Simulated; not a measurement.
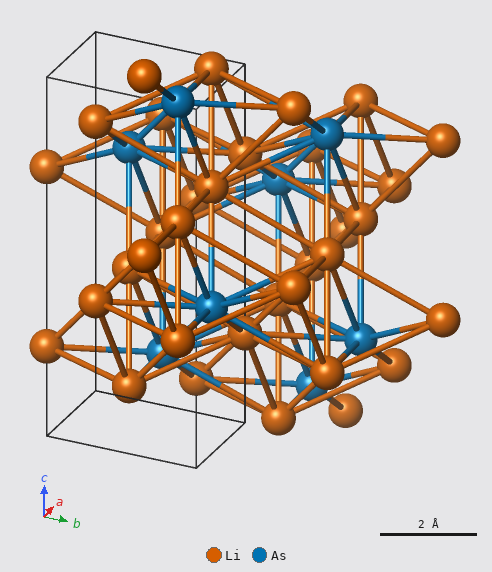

Starting structure of solid Li$_{3}$As (set up in P6_3/mmc). A ball-and-stick model of the cell of the calculation, repeated 2 × 2 × 1 with one cell outlined, seen from a free direction.

Computed with an electronic-structure code, DFT PBE, scalar-relativistic, plane waves, PAW.

The input:
```yaml
crystal:
  lattice:
    - [4.34147167, 0.0, 0.0]
    - [-2.17073584, 3.75982451, 0.0]
    - [0.0, 0.0, 7.74560881]
  atoms:
    - { symbol: Li, position: [0.0, 0.0, 0.25] }
    - { symbol: Li, position: [0.0, 0.0, 0.75] }
    - { symbol: Li, position: [0.33333334, 0.66666669, 0.58521497] }
    - { symbol: Li, position: [0.66666669, 0.33333334, 0.085215] }
    - { symbol: Li, position: [0.66666669, 0.33333334, 0.414785] }
    - { symbol: Li, position: [0.33333334, 0.66666669, 0.91478503] }
    - { symbol: As, position: [0.33333334, 0.66666669, 0.25] }
    - { symbol: As, position: [0.66666669, 0.33333334, 0.75] }
basis:
  ecutwfc: 420
kpoints:
  mp_grid: { grid: [9, 9, 4] }
hamiltonian:
  xc: pbe
scf:
  occupations: { method: gaussian, width: 0.02 }
output:
  forces: true
  stress: true
  eigenvalues: true
relax:
  adjacent_minimum: "off"
  f_tol: 0.01
  max_steps: 80
  cell: { stress_tol: 0.05 }
```

Run as
```bash
dft run input.yaml --threads 1 --pin off --max-ram 2048MiB --backend cpu --events-out ev --progress --plain --runs-dir out
```

Where does the relaxation end?

Answer. The largest moves relative to the cell, 0.006 Å, are those of Li3, Li4, Li5 and Li6. Li5 goes along +c. As stays in place. Cell: a = b 4.341 → 4.364 Å (+0.5 %), c 7.746 → 7.795 Å (+0.6 %). Volume +1.7 %. Some distances before and after: Li3–Li6 2.553 → 2.582 Å, Li3–As8 2.813 → 2.831 Å, Li1–Li4 2.813 → 2.831 Å, Li1–As7 2.507 → 2.519 Å. The space group stays P6_3/mmc (No. 194). The energy falls by 0.5 meV per atom in 1 accepted move (2 points after the start). Largest force component: 0.018 eV/Å at the start, 0.0071 eV/Å at the end. The pressure goes from 0.60 to 0.01 GPa. The SCF was repeated once at an unchanged geometry on a basis and grid sized afresh for the cell, which shifted the energy by less than 0.05 meV per atom at most. The run took 34 s on 1 thread of Arm Neoverse V1, on a shared host, peak memory 0.43 GiB.
